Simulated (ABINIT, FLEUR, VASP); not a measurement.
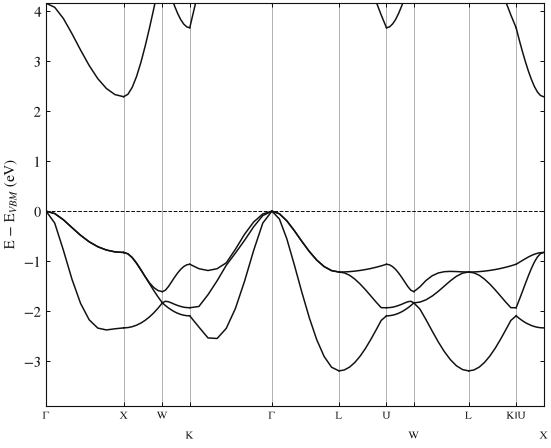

Band structure. Energies are counted from the top of the valence band.

**Which of these calculations gave it?**
A. MoS$_{2}$, space group R3m (No. 160), 3 atoms in the primitive cell (a = 3.160 Å, c = 18.450 Å (hexagonal axes)); PBEsol
B. wurtzite CdS, space group P6_3mc (No. 186), 4 atoms in the cell (a = 4.150 Å, c = 6.737 Å (hexagonal axes)); r2SCAN
C. rocksalt CaS, space group Fm-3m (No. 225), 2 atoms in the primitive cell (cubic a = 5.641 Å); PBE

C. The material is gapped. The gap along this path is 2.29 eV and indirect, from the valence-band top at Γ to the conduction-band bottom at X; the smallest direct gap is 3.11 eV, at X. Three bands meet at the valence-band top at Γ: it is triply degenerate (spin aside). The direct gaps are 4.73 eV at K, 4.73 eV at U and 3.11 eV at X. A face-centred cubic lattice: the path Γ–X–W–K–Γ–L–U–W–L–K|U–X runs through the special points of its Brillouin zone.

Level of theory: PBE with D3(BJ) dispersion, VASP PAW PBE potentials, release 64 (Ca_sv, S), no spin polarisation, no spin-orbit coupling, 8×8×8 k mesh, 520 eV cutoff, Gaussian smearing of 0.02 eV; code VASP 6.6.1.

LDA, GGA and most meta-GGA functionals understate gaps.

Wall time: PBEsol band structure in ABINIT (3 atoms), 5.9 min on one thread of Arm Neoverse V1. The hosts were shared, so the times are rough.
